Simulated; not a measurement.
## From Ru to Fe

System: Ru (P6₃/mmc, 6 atoms in the cell).
Method of run A: DFT PBEsol, scalar-relativistic, plane waves, PAW, no spin polarisation.
System of run B: Fe (P6₃/mmc, 6 atoms in the cell).

On run A: The structure derives from a Materials Project entry. On run B: The structure derives from a Materials Project entry. It belongs to a series of runs on one base structure; here: 6 of 6 Ru sites taken by Fe, cell and atoms relaxed. Text and figures count atoms from 1; the logs count them from 0 in places.

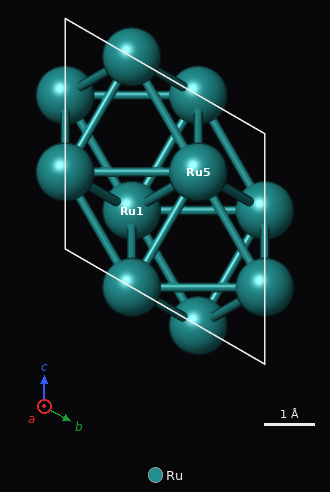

The input geometry (ball-and-stick view of the cell of the calculation, along the a axis; atoms are numbered from 1 in the order of the input). An atom can appear more than once, as a periodic image.

Input, run A:
```yaml
crystal:
  lattice:
    - [0.0, 0.0, 4.2519430486]
    - [4.0342218022, 2.3291590434, 0.0]
    - [-4.0342218021, 2.3291590435, 0.0]
  atoms:
    - { symbol: Ru, position: [0.25, 0.3333333333, 0.3333333333] }
    - { symbol: Ru, position: [0.25, 0.6666666667, 0.0] }
    - { symbol: Ru, position: [0.25, 0.0, 0.6666666667] }
    - { symbol: Ru, position: [0.75, 0.3333333333, 1.0] }
    - { symbol: Ru, position: [0.75, 0.6666666667, 0.6666666667] }
    - { symbol: Ru, position: [0.75, 0.0, 0.3333333333] }
basis:
  ecutwfc: 420
kpoints:
  mp_grid: { grid: [10, 12, 12] }
hamiltonian:
  xc: pbesol
scf:
  occupations: { method: gaussian, width: 0.1 }
output:
  forces: true
  stress: true
  eigenvalues: true
  write_density: true
  write_potential: true
  elf: true
  volumetric_format: npy
relax:
  adjacent_minimum: "off"
  f_tol: 0.015
  max_steps: 60
  cell: { stress_tol: 0.15 }
```

Launched with:
```bash
dft run input.yaml --threads 1 --pin off --max-ram 2560MiB --backend cpu --events-out ev --progress --plain --runs-dir out
```

Hardware: 1 thread of Intel Xeon @ 2.50GHz (Skylake/Cascade Lake), 192 GiB of memory available, shared host.

Output, shortened to warnings, some set-up lines, iterations and results (run A):
```
Basis set: ecut = 420 eV, 1605 PW (Γ), exchange–correlation on 60×64×64 points (8 copies of the dense FFT grid, shifted against one another)
Symmetry: 72 space group operations
k-points: 114 of 1440
Initial density: superposition of atomic densities (neutral atoms: chi_scale 0, normalization atom), corrected by the library's trained network
[...]
SCF iter   1: F=—  HF=-34899.045408 eV  |F-HF|=—  |Δ(HF+E_count)|=         —  Δρ=1.10e-2  dr2=6.05e-2  ethr=1.77e-3  ⟨swp⟩=5.3  Hψ=21532  notcnv=0
SCF iter   2: F=—  HF=-34899.035606 eV  |F-HF|=—  |Δ(HF+E_count)|=   9.80e-3  Δρ=5.32e-3  dr2=1.23e-2  ethr=6.30e-5  ⟨swp⟩=2.7  Hψ=12454  notcnv=0
SCF iter   3: F=—  HF=-34899.033648 eV  |F-HF|=—  |Δ(HF+E_count)|=   1.96e-3  Δρ=8.53e-4  dr2=1.84e-4  ethr=1.28e-5  ⟨swp⟩=2.1  Hψ=9809  notcnv=0
SCF iter   4: F=—  HF=-34899.033737 eV  |F-HF|=—  |Δ(HF+E_count)|=   8.92e-5  Δρ=7.50e-5  dr2=2.89e-6  ethr=1.91e-7  ⟨swp⟩=2.8  Hψ=11612  notcnv=0
SCF iter   5: F=—  HF=-34899.033655 eV  |F-HF|=—  |Δ(HF+E_count)|=   8.22e-5  Δρ=2.59e-5  dr2=4.98e-7  ethr=3.01e-9  ⟨swp⟩=2.2  Hψ=11099  notcnv=0
[... 23 lines ...]
SCF iter   5: F=-34899.033770 eV  HF=-34899.033770 eV  |F-HF|=7.28e-12  |Δ(HF+E_count)|=  7.28e-12  Δρ=2.05e-8  dr2=1.77e-13  ethr=1.00e-12  ⟨swp⟩=1.0  Hψ=6612  notcnv=0
SCF iter   6: F=-34899.033770 eV  HF=-34899.033770 eV  |F-HF|=0.00e0  |Δ(HF+E_count)|=  7.28e-12  Δρ=6.24e-9  dr2=2.09e-14  ethr=1.00e-12  ⟨swp⟩=1.0  Hψ=6612  notcnv=0
SCF iter   7: F=-34899.033770 eV  HF=-34899.033770 eV  |F-HF|=1.46e-11  |Δ(HF+E_count)|=    0.00e0  Δρ=2.12e-9  dr2=2.17e-15  ethr=1.00e-12  ⟨swp⟩=2.1  Hψ=19141  notcnv=0
SCF 4 converged in 7 iterations: F = -34899.033770 eV  dr2 = 2.17e-15
relax step   4: F+E_penalty+E_count = -34899.03376999 eV  Δ(F+E_penalty+E_count) = +2.925e-7 eV  max|allowed force component| = 8.401e-18 eV/Å  Δτ_max = 0.0000 Å  P = +0.001 …
basis re-selected at this cell: Δ(F+E_penalty+E_count) = +2.925e-7 eV, ΔP = +0.000 GPa vs the last step (what re-selecting the basis moved, of the pressure what is left beyond the Pulay correction that the steps carried, after the strain that the cell walked since its last selection, with what the …
SCF converged after 7 iterations
Free energy (F): -34899.033770 eV
Harris-Foulkes:  -34899.033770 eV  (|F-HF|=1.46e-11)
Internal energy: -34899.008607 eV  (E = F + TS)
E sigma→0 (E₀):  -34899.021188 eV
Entropy (-TS):   -0.025163 eV (-4.194 meV/atom)
Fermi energy:    23.946995 eV
--- Per-component energies (eV) ---
  E_band       = -282.736901
  E_kinetic    = 3088.451139
  E_local      = -7428.810837  (includes V_loc(G=0)·N_el)
  E_nonlocal   = 2067.925884
  E_hartree    = 2379.304456
  E_xc         = -1139.010660
  E_vxc        = -1434.976017  (∫ρ·V_xc dr)
  E_paw        = -20396.316333  (= ΣΔE_a)
  E_vpaw       = -1333.934663  (= ΣTr[D̂ρ^β])
  E_aug_tail   = -0.001315  (compensation charges beyond the density's cutoff)
  E_ewald      = -13472.070716
  E_core_change = 1.519776  (= ΣΔE_core)
  E_smearing   = -0.025163  (= −TS)
  E_closure    = 0.000000  (closes the sum)
  Σ components = -34899.033770   (vs F -34899.033770, Δ=0.00e0)
--- Forces (eV/Å), atoms counted from 1 ---
  atom   1  Ru    -0.00000000     0.00000000    -0.00000000
  atom   2  Ru    -0.00000000    -0.00000000    -0.00000000
  atom   3  Ru    -0.00000000     0.00000000    -0.00000000
  atom   4  Ru     0.00000000    -0.00000000     0.00000000
  atom   5  Ru     0.00000000    -0.00000000     0.00000000
  atom   6  Ru     0.00000000    -0.00000000     0.00000000
  max |Σ_I F_I| component: 7.71e-18 eV/Å
--- Stress (GPa, compression-positive) ---
        0.000962      -0.000000      -0.000000
        0.000000       0.000962       0.000000
        0.000000       0.000000       0.001458
  P = ⅓ Tr σ = 0.0011 GPa (0.011 kbar)
--- Relaxed structure (3 steps of the walk, 3 accepted, 1 SCFs on fresh bases) ---
  F+E_penalty+E_count = -34899.03376999 eV   max|allowed force component| = 8.401e-18 eV/Å   (the final SCF, on the basis selected at the relaxed cell)
  cell:  # Å, volume = 79.9165 Å³
    - [2.112483365939792e-35, -2.4028486002117682e-20, 4.248754199499664]
    - [4.0360152834804905, 2.330194510279796, -1.3162491790414081e-20]
[...]
```

For run B the input was changed thus:
```diff
-    - [0.0, 0.0, 4.2519430486]
-    - [4.0342218022, 2.3291590434, 0.0]
-    - [-4.0342218021, 2.3291590435, 0.0]
+    - [0.0, 0.0, 3.8416629235]
+    - [3.6433547095, 2.1034918223, 0.0]
+    - [-3.6433547095, 2.1034918223, 0.0]
-    - { symbol: Ru, position: [0.25, 0.3333333333, 0.3333333333] }
-    - { symbol: Ru, position: [0.25, 0.6666666667, 0.0] }
-    - { symbol: Ru, position: [0.25, 0.0, 0.6666666667] }
-    - { symbol: Ru, position: [0.75, 0.3333333333, 1.0] }
-    - { symbol: Ru, position: [0.75, 0.6666666667, 0.6666666667] }
-    - { symbol: Ru, position: [0.75, 0.0, 0.3333333333] }
+    - { symbol: Fe, position: [0.25, 0.3333333333, 0.3333333333], spin: 4.0 }
+    - { symbol: Fe, position: [0.25, 0.6666666667, 0.0], spin: 4.0 }
+    - { symbol: Fe, position: [0.25, 0.0, 0.6666666667], spin: 4.0 }
+    - { symbol: Fe, position: [0.75, 0.3333333333, 1.0], spin: 4.0 }
+    - { symbol: Fe, position: [0.75, 0.6666666667, 0.6666666667], spin: 4.0 }
+    - { symbol: Fe, position: [0.75, 0.0, 0.3333333333], spin: 4.0 }
+  populations: true
+magnetization:
+  spin_polarized: true
```

What does this change do to the results?

The total energies belong to different systems, so their difference says nothing on which is more stable or more accurate. The volume per atom goes from 13.32 to 9.81 Å³. With spin allowed, the absolute moment of the cell comes to 0.00 μB. The SCF takes 17 iterations over all geometry steps against 25. On the same kind of shared host run B took about 1.7 times as long. The two runs start from different initial densities, which also moves the count.

Output, shortened to warnings, some set-up lines, iterations and results (run B):
```
WARN: the starting moments were not kept: the SCF closed with an absolute magnetisation of 1.7e-6 μB, where they sum to 24 μB in size (6 sites). That is at most 0.1 of that sum. Measured as dr2_m measures the in/out step, that magnetisation stands 9.5e-13 eV from none, at or under the dr2_threshold of 1.0e-7 eV: it is no larger than a step whose dr2_m would equal this threshold. The system may …
Basis set: ecut = 420 eV, 1171 PW (Γ), exchange–correlation on 54×60×60 points (8 copies of the dense FFT grid, shifted against one another)
Symmetry: 72 space group operations
k-points: 114 of 1440
Initial density: superposition of atomic densities (chi_scale 0.1, normalization cell)
[...]
SCF iter   1: F=—  HF=-26683.085343 eV  |F-HF|=—  |Δ(HF+E_count)|=         —  Δρ=1.58e-1 (↑1.58e-1 ↓5.89e-2)  dr2=9.04e0  dr2_m=4.53e0  M=17.416 μB ∫|m|=17.613 μB  β_m=0.30  …
SCF iter   2: F=—  HF=-26682.298663 eV  |F-HF|=—  |Δ(HF+E_count)|=   7.87e-1  Δρ=9.00e-2 (↑9.00e-2 ↓5.15e-2)  dr2=1.41e0  dr2_m=2.45e0  M=17.027 μB ∫|m|=17.253 μB  β_m=0.48  …
SCF iter   3: F=—  HF=-26687.578694 eV  |F-HF|=—  |Δ(HF+E_count)|=    5.28e0  Δρ=4.52e-2 (↑4.34e-2 ↓4.52e-2)  dr2=1.69e-2  dr2_m=1.05e0  M=15.701 μB ∫|m|=16.001 μB  β_m=0.74  …
SCF iter   4: F=—  HF=-26702.160631 eV  |F-HF|=—  |Δ(HF+E_count)|=         —  Δρ=3.48e-1 (↑3.48e-1 ↓3.09e-1)  dr2=5.81e-1  dr2_m=5.82e1  M=0.778 μB ∫|m|=1.220 μB  β_m=1.00  …
SCF iter   5: F=—  HF=-26693.794499 eV  |F-HF|=—  |Δ(HF+E_count)|=    8.37e0  Δρ=4.52e-2 (↑1.40e-2 ↓4.52e-2)  dr2=1.10e0  dr2_m=1.36e-1  M=0.479 μB ∫|m|=0.600 μB  β_m=0.74  …
[... 11 lines ...]
SCF iter   1: F=—  HF=-26693.273927 eV  |F-HF|=—  |Δ(HF+E_count)|=         —  Δρ=2.40e-7 (↑2.40e-7 ↓1.94e-7)  dr2=5.33e-11  dr2_m=5.15e-13  M=-0.000 μB ∫|m|=0.000 μB  …
SCF iter   2: F=—  HF=-26693.273924 eV  |F-HF|=—  |Δ(HF+E_count)|=   3.03e-6  Δρ=4.51e-7 (↑3.91e-7 ↓4.51e-7)  dr2=2.29e-10  dr2_m=5.50e-13  M=-0.000 μB ∫|m|=0.000 μB  …
SCF iter   3: F=-26693.273924 eV  HF=-26693.273924 eV  |F-HF|=5.46e-11  |Δ(HF+E_count)|=  5.82e-11  Δρ=2.12e-7 (↑1.84e-7 ↓2.12e-7)  dr2=5.16e-11  dr2_m=1.36e-13  M=-0.000 μB …
SCF 2 converged in 3 iterations: F = -26693.273924 eV  dr2 = 5.16e-11
relax step   2: F+E_penalty+E_count = -26693.27392399 eV  Δ(F+E_penalty+E_count) = +3.274e-11 eV  max|allowed force component| = 5.140e-17 eV/Å  Δτ_max = 0.0000 Å  P = -0.037 …
basis re-selected at this cell: Δ(F+E_penalty+E_count) = +3.274e-11 eV, ΔP = -0.000 GPa vs the last step (what re-selecting the basis moved, of the pressure what is left beyond the Pulay correction that the steps carried, after the strain that the cell walked since its last selection, with what the …
SCF converged after 3 iterations
Magnetization: -0.0000 μB (48.0000 up, 48.0000 down)
Absolute magnetization: 0.0000 μB (∫|ρ↑−ρ↓|, with the PAW one-centre terms)
Spin contamination: 0.0000 ħ² per cell (⟨S²⟩ above its minimum at these occupations)
Per-site moments (μB) at R_I (Å): [(-2.065626510408526e-7, 0.9810319346886358), (-2.0656265082422812e-7, 0.9810319346886358), (-2.0656265125335917e-7, 0.9810319346886358), (-2.065626507349903e-7, 0.9810319346886358), (-2.0656265092996046e-7, 0.9810319346886358), (-2.065626513189584e-7, …
Free energy (F): -26693.273924 eV
Harris-Foulkes:  -26693.273924 eV  (|F-HF|=5.46e-11)
Internal energy: -26693.238096 eV  (E = F + TS)
E sigma→0 (E₀):  -26693.256010 eV
Entropy (-TS):   -0.035828 eV (-5.971 meV/atom)
Fermi energy:    21.891696 eV
--- Per-component energies (eV) ---
  E_band       = -982.100663
  E_kinetic    = 2141.155574
  E_local      = -11269.015326  (includes V_loc(G=0)·N_el)
  E_nonlocal   = 1283.897761
  E_hartree    = 4773.578163
  E_xc         = -716.225070
  E_vxc        = -926.629257  (∫ρ·V_xc dr)
  E_paw        = -7991.591137  (= ΣΔE_a)
  E_vpaw       = -1758.672228  (= ΣTr[D̂ρ^β])
  E_aug_tail   = 0.005486  (compensation charges beyond the density's cutoff)
  E_ewald      = -14916.118757
  E_core_change = 1.075210  (= ΣΔE_core)
  E_smearing   = -0.035828  (= −TS)
  E_closure    = 0.000000  (closes the sum)
  Σ components = -26693.273924   (vs F -26693.273924, Δ=0.00e0)
--- Forces (eV/Å), atoms counted from 1 ---
  atom   1  Fe    -0.00000000    -0.00000000    -0.00000000
  atom   2  Fe    -0.00000000    -0.00000000    -0.00000000
  atom   3  Fe    -0.00000000    -0.00000000    -0.00000000
  atom   4  Fe     0.00000000     0.00000000    -0.00000000
  atom   5  Fe     0.00000000     0.00000000     0.00000000
  atom   6  Fe     0.00000000     0.00000000    -0.00000000
  max |Σ_I F_I| component: 2.62e-17 eV/Å
--- Stress (GPa, compression-positive) ---
       -0.040836      -0.000000       0.000000
       -0.000000      -0.040836      -0.000000
[...]
```

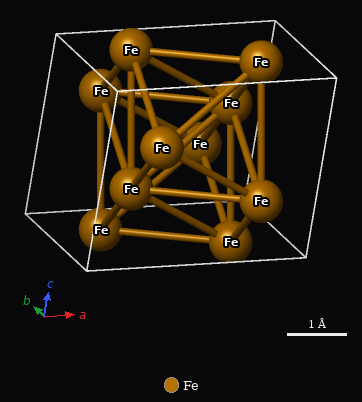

The input structure of run B (ball-and-stick view of the cell of the calculation, seen slightly off an axis). An atom can appear more than once, as a periodic image.

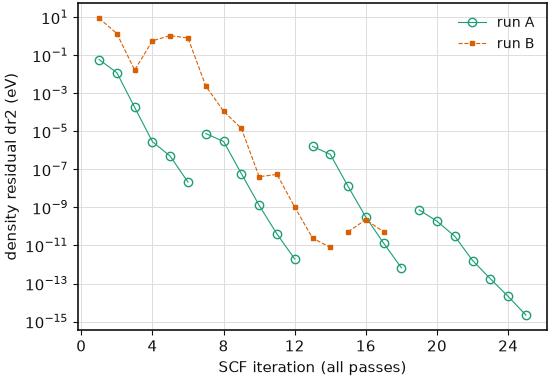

Convergence of the two runs: density residual dr2 against the SCF iteration. A break in a curve parts two SCF passes. Run A takes 25 iterations in all, and run B takes 17.

The two runs side by side:

| quantity | run A | run B |
| --- | --- | --- |
| outcome | converged | converged |
| free energy per atom (eV) | −5816.5056 | −4448.8790 |
| energy per atom, smearing taken to zero (eV) | −5816.5035 | −4448.8760 |
| gap on the mesh (eV) | 0.00 | 0.00 |
| pressure (GPa) | 0.00 | −0.04 |
| volume per atom (Å³) | 13.32 | 9.81 |
| largest force (eV/Å) | 0.000 | 0.000 |
| SCF iterations | 25 | 17 |
| irreducible k-points | 114 | 114 |
| net moment of the cell (μB) | – | 0.00 |
| absolute moment of the cell (μB) | – | 0.00 |
| wall time (shared host) | 2.2 min | 3.6 min |

For run B: Warnings: starting moments were lost or changed.
